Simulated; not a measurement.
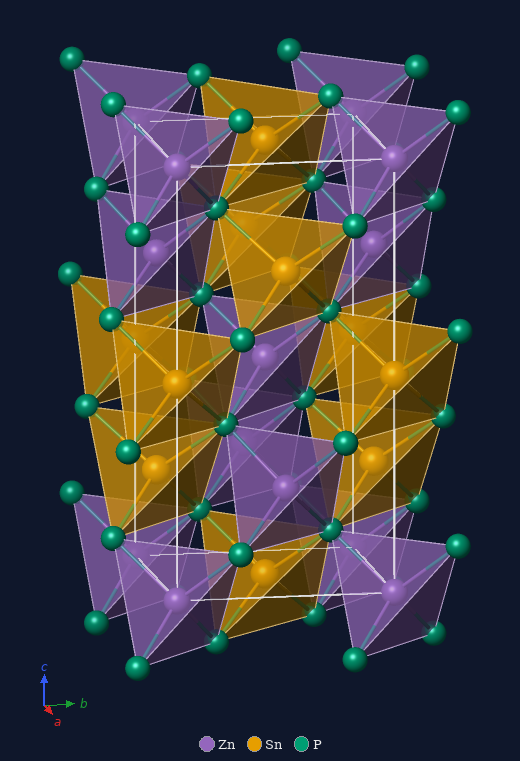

Polyhedral drawing of the structure, looking slightly off an axis. One conventional unit cell is framed, with atoms on its boundary repeated. Some atoms of the next cells are drawn as well.

ZnSnP2, chalcopyrite, space group I-42d (No. 122), a = 5.650 Å, b = 5.650 Å, c = 11.327 Å, α = 90.00°, β = 90.00°, γ = 90.00°. The cell started as a structure listed in the Materials Project. Earlier steps of the study may have refined or changed the cell and positions. An electronic-structure calculation with the program was run on it.

This one geometry was computed with an electronic-structure code (DFT, plane waves, PAW) at five levels of theory: r2SCAN, PBE with spin-orbit coupling, PBE, HSE06 and PBE0. It was relaxed beforehand with r2SCAN.

### Which level gives the highest pressure at this volume, and what does that say about its equilibrium volume?

Highest: PBE with spin-orbit coupling (2.0 GPa) and PBE (2.0 GPa), which points to the largest equilibrium volume. Lowest, with the smallest volume: r2SCAN (0.0 GPa), HSE06 (0.4 GPa) and PBE0 (0.2 GPa). Levels within 0.5 GPa of each other can't be told apart.

### How does the band gap change with the level of theory?

PBE with spin-orbit coupling: a gap of 0.81 eV, direct; PBE: a gap of 0.83 eV, direct; r2SCAN: a gap of 1.25 eV, direct; HSE06: a gap of 1.68 eV, direct; PBE0: a gap of 2.28 eV, direct.

### Collect the results in a table.

| level | cutoff (eV) | k-mesh of the run's cell | gap (eV) | pressure (GPa) |
| --- | --- | --- | --- | --- |
| r2SCAN | 500 | 6×6×6 | 1.25 | 0.0 |
| PBE with spin-orbit coupling | 420 | 6×6×6 | 0.81 | 2.0 |
| PBE | 420 | 6×6×6 | 0.83 | 2.0 |
| HSE06 | 420 | 4×4×4 | 1.68 | 0.4 |
| PBE0 | 420 | 4×4×4 | 2.28 | 0.2 |

Gaps are taken on the k-mesh or band path of each run.

Timing: 5 timed runs behind this (inputs of 8 atoms) took 11 s to 4 min of wall time each (median 58 s), on 4 threads of Intel Xeon Platinum 8488C (Sapphire Rapids). Of these: PBE band structure, 11 s; r2SCAN single point, 13 s; HSE06 single point, 3.2 min; PBE0 single point, 4 min. Launch command: `dft run input.yaml --threads 4 --pin off --max-ram 5529MiB --backend cpu --events-out ev --progress --plain --runs-dir out`. The times give a sense of scale, and aren't a controlled comparison. The hosts were shared, and the program was a development build.
